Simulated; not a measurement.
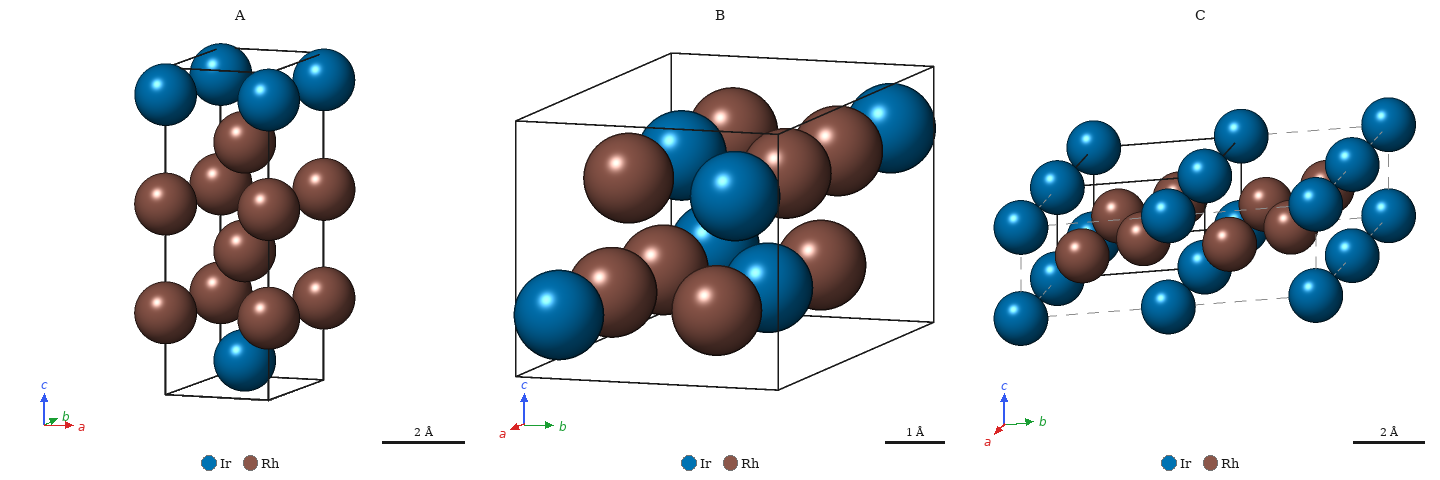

Three structures of IrRh₂, each relaxed to rest (conventional cells in solid outline, small ones repeated, each panel with its own scale). Method: DFT PBE, scalar-relativistic, plane waves, PAW, without spin polarisation.

**Name the structure in each panel.**

A: 6 atoms a cell on a primitive orthorhombic lattice, Pmmn; B: 12 atoms a cell on a base-centred orthorhombic lattice, Cmcm; C: AlB₂ type, P6/mmm.

**Which of these is lowest in energy, and how far above it do the others lie?**

A, then B (+39 meV/atom) and C (+254 meV/atom), energies at zero smearing.

**Collect the results in a table.**

| panel | structure | E − E(lowest) (meV/atom) | volume (Å³/atom) | gap (eV) |
| --- | --- | --- | --- | --- |
| A | Pmmn | 0 | 14.2 | metal |
| B | Cmcm | 39 | 14.2 | metal |
| C | P6/mmm | 254 | 14.5 | metal |

Some of these may be structure types tried for this composition rather than known phases, and the most stable form need not be among them. Gaps are taken on the k-mesh, the band path or extra points of each run.

Timing: 3 timed runs behind this (PBE cell relaxation; inputs of 3 to 6 atoms) took 45 s to 2.5 min of wall time each, on 1 to 2 threads of various AMD EPYC, Arm Neoverse and Intel Xeon processors. The hosts were shared, so the times are rough. The program was a development build.
